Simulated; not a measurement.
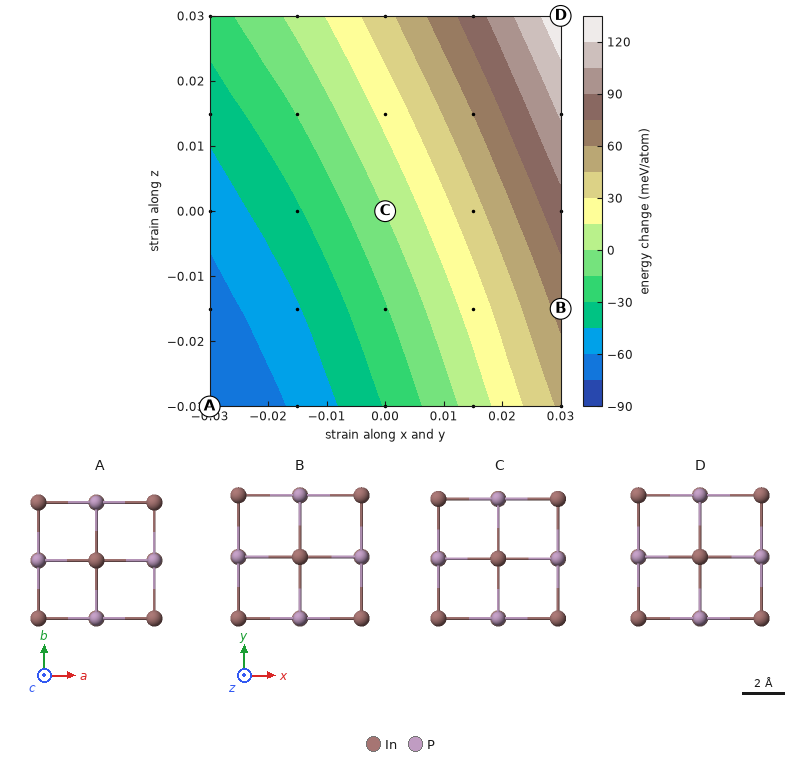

Crystalline InP (Fm-3m): the cell is strained equally along x and y and separately along z, with the atoms kept at their fractional coordinates. x, y and z are the Cartesian axes of the input. The map is interpolated between the computed points (dots). The lettered frames are marked on it. Style: ball-and-stick. Shown: the conventional cell (4 times the calculation's cell), along the c axis. Lengths and directions refer to the drawn axes.

The calculation used an electronic-structure code, DFT PBEsol, scalar-relativistic, plane waves, PAW. (plane-wave cutoff 420 eV; k-point mesh 14 × 14 × 14; occupations gaussian; smearing width 0.15 eV; no spin polarisation). Energies (free energies at the smearing named) are counted from the cell as listed in its source, which wasn't relaxed.

### Where is the lowest point of the map, and what else does it tell?

In pairs of (strain along x and y; strain along z): the lowest computed point lies at (−0.030, −0.030) (−75.9 meV/atom), the highest at (0.030, 0.030) (130.8 meV/atom). It lies on the edge of the grid, so the true minimum may be outside the range scanned. The pressure runs from −10.9 GPa at (0.030, 0.030) to −3.3 GPa at (−0.030, −0.030). The frames lie at A (−0.030, −0.030): −75.9 meV/atom, B (0.030, −0.015): 64.1 meV/atom, C (0.000, 0.000): 0.0 meV/atom, D (0.030, 0.030): 130.8 meV/atom.

Timing: 25 of the runs behind this (PBEsol single point; inputs of 2 atoms) needed 8.1 to 28 s of wall time each (median 19 s), on one thread of Intel Xeon at 2.5 GHz (Skylake/Cascade Lake). Launch command: `dft run input.yaml --threads 1 --pin off --max-ram 2560MiB --backend cpu --events-out ev --progress --plain --runs-dir out`. The hosts were shared with other jobs. The program was a development build.
